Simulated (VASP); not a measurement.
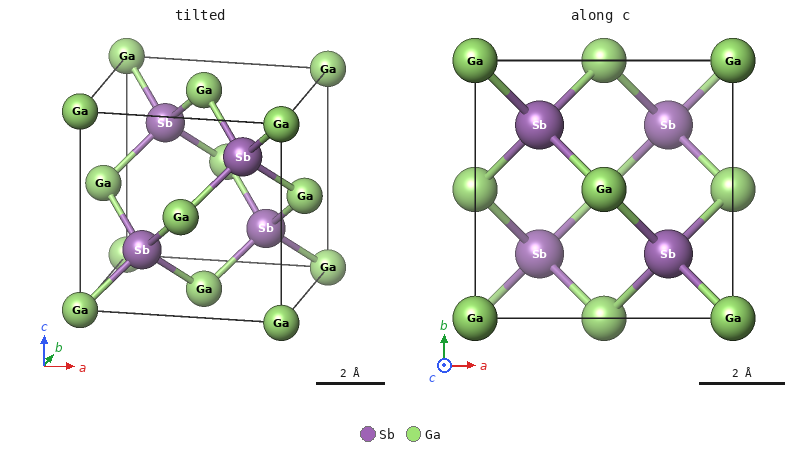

GaSb, zinc blende type, space group F-43m (No. 216), a = 6.118 Å, b = 6.118 Å, c = 6.118 Å, α = 90.00°, β = 90.00°, γ = 90.00°. Ball-and-stick drawing of the structure, looking slightly off an axis and along the c axis. The conventional unit cell is drawn as a box. This one geometry was run with nine functionals. The cell is a structure as deposited in the Crystallography Open Database.

Alike in all runs: VASP 6.6.1; cutoff 520 eV; k mesh 8 × 8 × 8 on the run's cell of 2 atoms; occupations fermi-dirac, width 0.05 eV; no spin polarisation; no spin-orbit coupling. LDA runs use LDA potentials, the others PBE ones.

| level | pressure (GPa) | gap (eV) |
| --- | --- | --- |
| rSCAN | 0.6 | 0.42 |
| LDA | -1.5 | metal |
| PBEsol | -0.1 | metal |
| MS2 | -0.2 | 0.34 |
| revTPSS | 0.1 | 0.20 |
| TPSS | 1.3 | 0.16 |
| revPBE | 3.5 | 0.11 |
| SCAN | 0.1 | metal |
| BLYP | ? | ? |

Question: Fill in the row of BLYP.

Answer: Pressure 5.6 GPa; no gap. That is the highest pressure of all.

Question: Order the levels by the equilibrium volume that these pressures point to, smallest first.

Answer: LDA (-1.5 GPa), MS2 (-0.2 GPa), PBEsol (-0.1 GPa), SCAN and revTPSS (0.1 GPa), rSCAN (0.6 GPa), TPSS (1.3 GPa), revPBE (3.5 GPa), BLYP (5.6 GPa). A higher pressure at one volume points to a larger equilibrium volume, as long as the bulk moduli are alike; rows a few tenths of a GPa apart can't be told apart.

Gaps are the least found on the k-mesh or band path.

Caveat: semilocal functionals underestimate gaps, so a compound with a small gap can come out metallic; rows whose functional differs from that of their potentials carry a shift in pressure and volume, which can reorder them; spin-orbit coupling is left out, which shifts the gaps of compounds of heavy elements; gaps of a few tenths of an eV or less are fragile: at this level of theory the bands may already be inverted off the mesh, while the real compound's gap is often wider than semilocal functionals give.

Run times: 9 timed runs behind this (inputs of 2 atoms) took 25 s to 4.4 min of wall time each (median 1.9 min), on one MPI rank of various Intel Xeon processors. Among them: LDA band structure, 25 s; revPBE band structure, 26 s; BLYP band structure, 34 s; rSCAN band structure, 2.2 min; TPSS band structure, 2.6 min; revTPSS band structure, 4.4 min. Launch command: `mpirun -np 1 vasp_std > vasp.out`. The times give a sense of scale, and aren't a controlled comparison. The hosts were shared with other jobs, which can slow a run.
